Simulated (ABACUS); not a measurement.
# Run report: HfO₂, geometry relaxation (part 1 of 2)

HfO₂ (3 atoms in the cell), computed with Kohn-Sham DFT of a periodic cell, rPW86PBE, PseudoDojo NC SR 0.5 PBE standard, no spin polarisation (ABACUS 3.10.1).

The structure derives from an entry of the Crystallography Open Database.

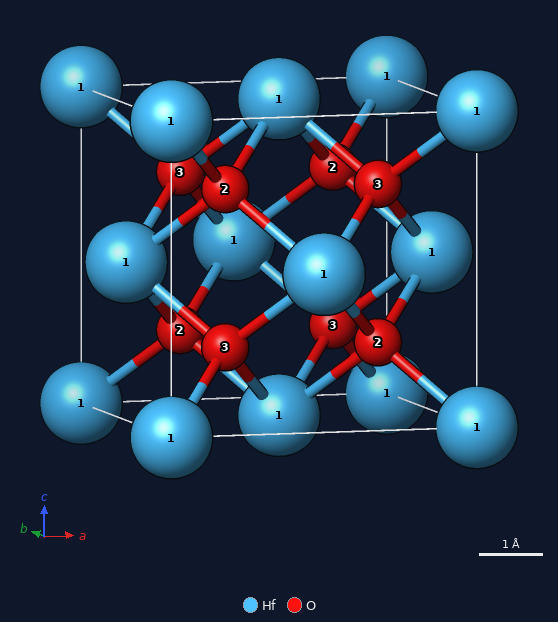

Figure 1. The starting structure (ball-and-stick view of the cell 4 times as large as that of the calculation, set on its symmetry axes, seen slightly off an axis; atoms are numbered from 1 in the order of the input).

**Input file**
```python
"""ABACUS run from a structure file: ASE reads it, the script writes STRU, KPT and INPUT."""
import re
import subprocess
from ase.io import read
from ase.units import Bohr

atoms = read("HfO2.xyz")
atoms = atoms[(-atoms.numbers).argsort(kind="stable")]  # ABACUS lists atoms element by element
pseudo = {'Hf': 'Hf.upf', 'O': 'O.upf'}
orbital = {}
magmoms = None
kmesh = [7, 7, 7]
params = {
    'suffix': 'HfO2',
    'calculation': 'cell-relax',
    'basis_type': 'pw',
    'pseudo_dir': './',
    'symmetry': 1,
    'dft_functional': 'GGA_X_RPW86+GGA_C_PBE',
    'ecutwfc': 84,
    'pseudo_rcut': 10,
    'nspin': 1,
    'nbands': 16,
    'ks_solver': 'dav',
    'smearing_method': 'fd',
    'smearing_sigma': 0.00367493,
    'scf_thr': 1e-08,
    'scf_nmax': 100,
    'mixing_type': 'broyden',
    'mixing_beta': 0.7,
    'cal_force': 1,
    'cal_stress': 1,
    'relax_nmax': 60,
    'force_thr_ev': 0.01,
    'relax_method': 'cg',
    'out_stru': 1,
    'stress_thr': 0.2,
    'kpar': 4,
}

symbols = atoms.get_chemical_symbols()
elements = list(dict.fromkeys(symbols))
lines = ["ATOMIC_SPECIES"] + [f"{e} {atoms.get_masses()[symbols.index(e)]:.4f} {pseudo[e]}" for e in elements]
if orbital:
    lines += ["", "NUMERICAL_ORBITAL"] + [orbital[e] for e in elements]
lines += ["", "LATTICE_CONSTANT", f"{1 / Bohr:.10f}", "", "LATTICE_VECTORS"]
lines += [" ".join(f"{x:.10f}" for x in v) for v in atoms.cell]
lines += ["", "ATOMIC_POSITIONS", "Direct"]
for e in elements:
    lines += ["", e, "0.0", str(symbols.count(e))]
    for i, p in enumerate(atoms.get_scaled_positions(wrap=False)):
        if symbols[i] == e:
            mag = "" if magmoms is None else " mag " + " ".join(str(x) for x in (magmoms[i] if isinstance(magmoms[i], list) else [magmoms[i]]))
            lines.append(" ".join(f"{x:.10f}" for x in p) + " 1 1 1" + mag)
open("STRU", "w").write("\n".join(lines) + "\n")
open("KPT", "w").write("K_POINTS\n0\nGamma\n%d %d %d 0 0 0\n" % tuple(kmesh))
open("INPUT", "w").write("INPUT_PARAMETERS\n" + "".join(f"{k:<20s}{v}\n" for k, v in params.items()))

done = subprocess.run(['mpirun', '-np', '4', 'abacus'])
if done.returncode:
    raise SystemExit(done.returncode)
log = open("OUT.HfO2/running_cell-relax.log").read()
print("final energy (eV):", re.findall(r"FINAL_ETOT_IS (\S+)", log))
```

**File HfO2.xyz**
```
3
Lattice="0.0000000000 2.5575000000 2.5575000000 2.5575000000 0.0000000000 2.5575000000 2.5575000000 2.5575000000 0.0000000000" Properties=species:S:1:pos:R:3 pbc="T T T"
Hf     0.0000000000      0.0000000000      0.0000000000
O      3.8362500000      3.8362500000      3.8362500000
O      1.2787500000      1.2787500000      1.2787500000
```

**File INPUT**
```
INPUT_PARAMETERS
suffix              HfO2
calculation         cell-relax
basis_type          pw
pseudo_dir          ./
symmetry            1
dft_functional      GGA_X_RPW86+GGA_C_PBE
ecutwfc             84
pseudo_rcut         10
nspin               1
nbands              16
ks_solver           dav
smearing_method     fd
smearing_sigma      0.00367493
scf_thr             1e-08
scf_nmax            100
mixing_type         broyden
mixing_beta         0.7
cal_force           1
cal_stress          1
relax_nmax          60
force_thr_ev        0.01
relax_method        cg
out_stru            1
stress_thr          0.2
kpar                4
```

**File STRU**
```
ATOMIC_SPECIES
Hf 178.4900 Hf.upf
O 15.9990 O.upf

LATTICE_CONSTANT
1.8897261258

LATTICE_VECTORS
0.0000000000 2.5575000000 2.5575000000
2.5575000000 0.0000000000 2.5575000000
2.5575000000 2.5575000000 0.0000000000

ATOMIC_POSITIONS
Direct

Hf
0.0
1
0.0000000000 0.0000000000 -0.0000000000 1 1 1

O
0.0
2
0.7500000000 0.7500000000 0.7500000000 1 1 1
0.2500000000 0.2500000000 0.2500000000 1 1 1
```

**File KPT**
```
K_POINTS
0
Gamma
7 7 7 0 0 0
```

Machine: 4 threads of AMD EPYC (Zen 5), 16 GiB of memory available, shared host.

Launch command:
```bash
OMP_NUM_THREADS=1 python run_abacus.py > log
```

**Output**
```
ABACUS v3.10.1

               Atomic-orbital Based Ab-initio Computation at UStc

 ------------------------------------------------------------------------------------

 READING GENERAL INFORMATION
                           global_out_dir = OUT.HfO2/
                           global_in_card = INPUT
                               pseudo_dir = ./
                              orbital_dir =
                                    DSIZE = 4
                                    GSIZE = 1

 READING UNITCELL INFORMATION
                                    ntype = 2
                  lattice constant (Bohr) = 1.88973
              lattice constant (Angstrom) = 1

 READING ATOM TYPE 1
                               atom label = Hf
                      L=0, number of zeta = 1
                      L=1, number of zeta = 1
                      L=2, number of zeta = 1
             number of atom for this type = 1

 READING ATOM TYPE 2
                               atom label = O
                      L=0, number of zeta = 1
                      L=1, number of zeta = 1
                      L=2, number of zeta = 1
             number of atom for this type = 2

                        TOTAL ATOM NUMBER = 3
DIRECT COORDINATES
    atom                   x                   y                   z     mag                  vx                  vy                  vz
taud_Hf1            0.0000000000        0.0000000000        0.0000000000  0.0000        0.0000000000        0.0000000000        0.0000000000
taud_O1            0.7500000000        0.7500000000        0.7500000000  0.0000        0.0000000000        0.0000000000        0.0000000000
taud_O2            0.2500000000        0.2500000000        0.2500000000  0.0000        0.0000000000        0.0000000000        0.0000000000

                          Volume (Bohr^3) = 225.774
                             Volume (A^3) = 33.4562

 Lattice vectors: (Cartesian coordinate: in unit of a_0)
                   +0             +2.5575             +2.5575
              +2.5575                  +0             +2.5575
              +2.5575             +2.5575                  +0
 Reciprocal vectors: (Cartesian coordinate: in unit of 2 pi/a_0)
            -0.195503           +0.195503           +0.195503
            +0.195503           -0.195503           +0.195503
            +0.195503           +0.195503           -0.195503
 The esolver type has been set to : ksdft_pw

                PAO radial cut off (Bohr) = 10

 Read in pseudopotential file is Hf.upf
                     pseudopotential type = NC
          exchange-correlation functional = PBE
                 nonlocal core correction = 1
                        valence electrons = 12
                                     lmax = 3
                           number of zeta = 4
                     number of projectors = 8
                           L of projector = 0
                           L of projector = 0
                           L of projector = 1
                           L of projector = 1
                           L of projector = 2
                           L of projector = 2
                           L of projector = 3
                           L of projector = 3
 XC functional updated to : GGA_X_RPW86+GGA_C_PBE
          exchange-correlation functional = GGA_X_RPW86+GGA_C_PBE
                PAO radial cut off (Bohr) = 10

 Read in pseudopotential file is O.upf
                     pseudopotential type = NC
          exchange-correlation functional = PBE
                 nonlocal core correction = 1
                        valence electrons = 6
                                     lmax = 2
                           number of zeta = 2
                     number of projectors = 5
                           L of projector = 0
                           L of projector = 0
                           L of projector = 1
                           L of projector = 1
                           L of projector = 2
 XC functional updated to : GGA_X_RPW86+GGA_C_PBE
          exchange-correlation functional = GGA_X_RPW86+GGA_C_PBE
     initial pseudo atomic orbital number = 18

 SETUP THE ELECTRONS NUMBER
            electron number of element Hf = 12
      total electron number of element Hf = 12
             electron number of element O = 6
       total electron number of element O = 12
            AUTOSET number of electrons:  = 24
                           occupied bands = 12
                                   NBANDS = 16
                                   NLOCAL = 27

%%%%%%%%%%%%%%%%%%%%%%%%%%%%%%%%%%%%%%%%%%%%%%%%%%%%%%%%%%%%%%%%%%%%%%%%%%%%%%%%%%%%%%%%%%%%%%%%%%%%%%%%%%
 Warning: the number of valence electrons in pseudopotential > 4 for Hf: [Xe] 4f14 5d2 6s2
 Pseudopotentials with additional electrons can yield (more) accurate outcomes, but may be less efficient.
 If you're confident that your chosen pseudopotential is appropriate, you can safely ignore this warning.
%%%%%%%%%%%%%%%%%%%%%%%%%%%%%%%%%%%%%%%%%%%%%%%%%%%%%%%%%%%%%%%%%%%%%%%%%%%%%%%%%%%%%%%%%%%%%%%%%%%%%%%%%%

 SETUP THE PLANE WAVE BASIS
 energy cutoff for charge/potential (unit:Ry) = 336
            fft grid for charge/potential = [ 40, 40, 40 ]
                        fft grid division = [ 1, 1, 1 ]
        big fft grid for charge/potential = [ 40, 40, 40 ]
                                     nbxx = 64000
                                     nrxx = 64000

 SETUP PLANE WAVES FOR CHARGE/POTENTIAL
                    number of plane waves = 23505
                         number of sticks = 1069

 PARALLEL PW FOR CHARGE/POTENTIAL
     PROC   COLUMNS(POT)             PW
        1           1069          23505
 --------------- sum -------------------
        1           1069          23505
                            number of |g| = 268
                                  max |g| = 30.3862
                                  min |g| = 0

----------- Double Check Mixing Parameters Begin ------------
mixing_type: broyden
mixing_beta: 0.7
mixing_gg0: 1
mixing_gg0_min: 0.1
mixing_ndim: 8
----------- Double Check Mixing Parameters End ------------

 LATTICE VECTORS: (CARTESIAN COORDINATE: IN UNIT OF A0)
                   +0             +2.5575             +2.5575
              +2.5575                  +0             +2.5575
              +2.5575             +2.5575                  +0
                       right hand lattice = 1
                                   NORM_A = 3.61685
                                   NORM_B = 3.61685
                                   NORM_C = 3.61685
                           ALPHA (DEGREE) = 60
                           BETA  (DEGREE) = 60
                           GAMMA (DEGREE) = 60

 The lattice vectors have been changed (STRU_SIMPLE.cif)

(for optimal symmetric configuration:)
                             BRAVAIS TYPE = 3
                     BRAVAIS LATTICE NAME = 03. Cubic F (face-centered)
                                    ibrav = 3
                                    IBRAV = 3
                                  BRAVAIS = FACE CENTERED CUBIC
                       LATTICE CONSTANT A = 5.115
Original cell was already a primitive cell.
                        ROTATION MATRICES = 48
              PURE POINT GROUP OPERATIONS = 48
                   SPACE GROUP OPERATIONS = 48
                              POINT GROUP = O_h
               POINT GROUP IN SPACE GROUP = O_h

 SETUP K-POINTS
                                    nspin = 1
                   Input type of k points = Monkhorst-Pack(Gamma)
                                   nkstot = 343
                       right hand lattice = 1
(for reciprocal lattice: )
                             BRAVAIS TYPE = 2
                     BRAVAIS LATTICE NAME = 02. Cubic I (body-centered)
                                    ibrav = 2
                       right hand lattice = 1
(for k-lattice: )
                             BRAVAIS TYPE = 2
                     BRAVAIS LATTICE NAME = 02. Cubic I (body-centered)
                                    ibrav = 2
                       right hand lattice = 1
                        ROTATION MATRICES = 48
                               nkstot_ibz = 20
K-POINTS REDUCTION ACCORDING TO SYMMETRY
     IBZ    DIRECT_X    DIRECT_Y    DIRECT_Z  WEIGHT  ibz2bz
       1  0.00000000  0.00000000  0.00000000  0.0029       0
       2  0.14285714  0.14285714  0.14285714  0.0233       1
       3  0.28571429  0.28571429  0.28571429  0.0233       2
       4  0.42857143  0.42857143  0.42857143  0.0233       3
       5  0.14285714  0.14285714  0.00000000  0.0175       8
       6  0.28571429  0.14285714  0.28571429  0.0700       9
       7  0.42857143  0.28571429  0.42857143  0.0700      10
       8 -0.42857143  0.42857143  0.42857143  0.0700      11
       9  0.42857143  0.28571429  0.28571429  0.0700      12
      10  0.28571429  0.14285714  0.14285714  0.0350      13
      11  0.28571429  0.28571429  0.00000000  0.0175      16
      12  0.42857143  0.42857143  0.14285714  0.0700      17
      13 -0.28571429  0.42857143  0.42857143  0.0700      18
      14 -0.42857143  0.28571429  0.28571429  0.0350      19
      15  0.42857143  0.42857143  0.00000000  0.0175      24
      16 -0.14285714  0.42857143  0.42857143  0.0350      25
      17  0.42857143  0.28571429  0.14285714  0.0700      66
      18 -0.42857143  0.42857143  0.28571429  0.1399      67
      19 -0.42857143  0.42857143  0.14285714  0.0700      74
      20 -0.28571429  0.42857143  0.28571429  0.0700      75

                               nkstot now = 20
[... K-POINTS DIRECT COORDINATES: 20 rows ...]

           k-point number in this process = 5
       minimum distributed K point number = 5
[... stars of the k points ...]

[... K-POINTS CARTESIAN COORDINATES: 5 rows ...]

[... K-POINTS DIRECT COORDINATES: 5 rows ...]

 SETUP PLANE WAVES FOR WAVE FUNCTIONS
     energy cutoff for wavefunc (unit:Ry) = 84
              fft grid for wave functions = [ 40, 40, 40 ]
                    number of plane waves = 3479
                         number of sticks = 301

 PARALLEL PW FOR WAVE FUNCTIONS
     PROC   COLUMNS(POT)             PW
        1            301           3479
 --------------- sum -------------------
        1            301           3479

 SETUP NONLOCAL PSEUDOPOTENTIALS IN PLANE WAVE BASIS
 Hf non-local projectors:
 projector 1 L=0
 projector 2 L=0
 projector 3 L=1
 projector 4 L=1
 projector 5 L=2
 projector 6 L=2
 projector 7 L=3
 projector 8 L=3
 O non-local projectors:
 projector 1 L=0
 projector 2 L=0
 projector 3 L=1
 projector 4 L=1
 projector 5 L=2
      TOTAL NUMBER OF NONLOCAL PROJECTORS = 58

 Init Non-Local PseudoPotential table :
 Init Non-Local-Pseudopotential done.

                                     npwx = 2938

 Make real space PAO into reciprocal space.
       max mesh points in Pseudopotential = 1001
     dq(describe PAO in reciprocal space) = 0.01
                                    max q = 1841

 number of pseudo atomic orbitals for Hf is 4
WARNING: norm of atomic wavefunction # 3 of atomic type Hf is 0.999757, renormalized
WARNING: norm of atomic wavefunction # 4 of atomic type Hf is 0.999781, renormalized

 number of pseudo atomic orbitals for O is 2

 -------------------------------------------
 STEP OF RELAXATION : 1
 -------------------------------------------
                                 init_chg = atomic

 PW ALGORITHM --------------- ION=   1  ELEC=   1--------------------------------

 Density error is 1.14874227402
                          Error Threshold = 0.01
----------------------------------------------------------
     Energy           Rydberg                 eV
----------------------------------------------------------
 E_KohnSham     -179.3731833195      -2440.4973615436
 E_Harris       -176.0554937401      -2395.3578790681
 E_Fermi        0.9787704826         13.3168555982
----------------------------------------------------------

 PW ALGORITHM --------------- ION=   1  ELEC=   2--------------------------------

 Density error is 1.11469650786
                          Error Threshold = 0.00478642614174
----------------------------------------------------------
     Energy           Rydberg                 eV
----------------------------------------------------------
 E_KohnSham     -179.6102572357      -2443.7229176513
 E_Harris       -183.6062507430      -2498.0911985210
 E_Fermi        1.0838880860         14.7470539642
----------------------------------------------------------

 PW ALGORITHM --------------- ION=   1  ELEC=   3--------------------------------

 Density error is 0.0160539528218
                          Error Threshold = 0.00464456878276
----------------------------------------------------------
     Energy           Rydberg                 eV
----------------------------------------------------------
 E_KohnSham     -179.8475449200      -2446.9513822233
 E_Harris       -179.5872048310      -2443.4092735946
 E_Fermi        0.9782173570         13.3093299376
----------------------------------------------------------

 PW ALGORITHM --------------- ION=   1  ELEC=   4--------------------------------

 Density error is 0.00309963179601
                          Error Threshold = 6.68914700909e-05
----------------------------------------------------------
     Energy           Rydberg                 eV
----------------------------------------------------------
 E_KohnSham     -179.8539047675      -2447.0379123874
 E_Harris       -180.0049238518      -2449.0926324404
 E_Fermi        0.9676116974         13.1650325359
```
